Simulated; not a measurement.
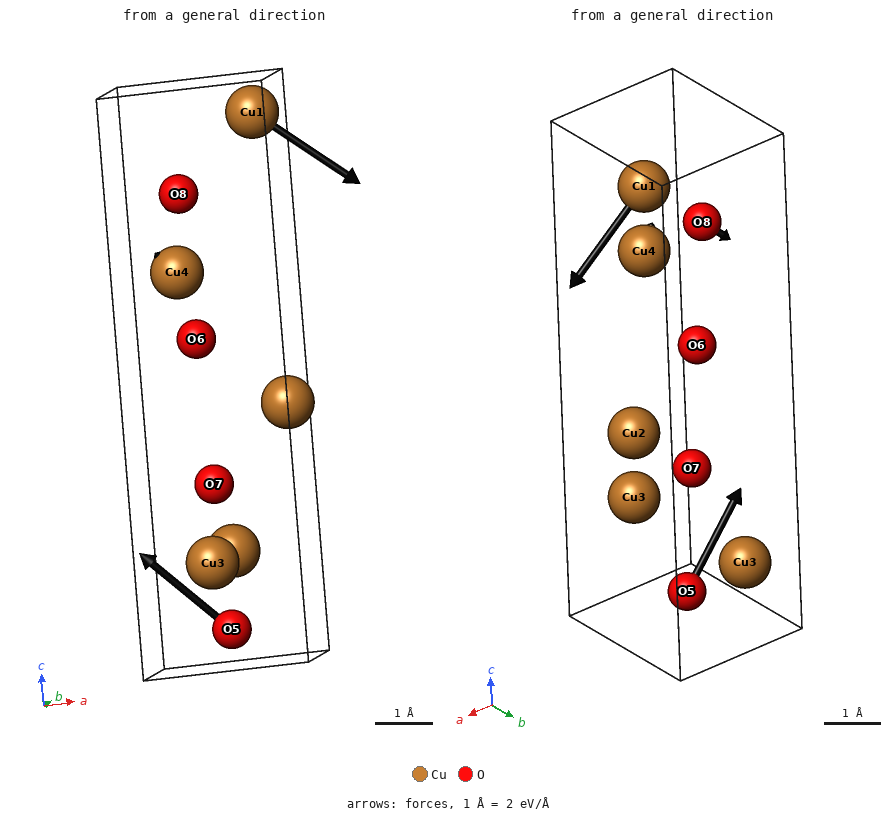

View from two general directions, drawn as a spheres-only model. The frame is the simulation cell; atoms at its boundary are shown with their periodic copies. The arrows are the computed forces on the atoms.

System: CuO. Electronic-structure method: DFT PBE+U, scalar-relativistic, plane waves, PAW. Parameters: an energy cutoff of 420 eV, a 16×16×5 sampling of the Brillouin zone, Gaussian smearing of 0.15 eV, U_eff = 4.00 eV on Cu d, no spin polarisation.

Q: Is this an equilibrium geometry?

A: No. The atoms still feel forces of up to about 3.7 eV/Å, far above a usual threshold of 0.01 to 0.03 eV/Å.

Its origin is a structure listed in the Materials Project. The cell was then strained or its atoms displaced on purpose. A calculation with the program used it as input.

Run time: the PBE+U single point behind this (8 atoms in its input) took 5 min on 2 threads of Arm Neoverse V2, with a peak memory of 3.7 GiB. The host was shared, and the program was a development build.
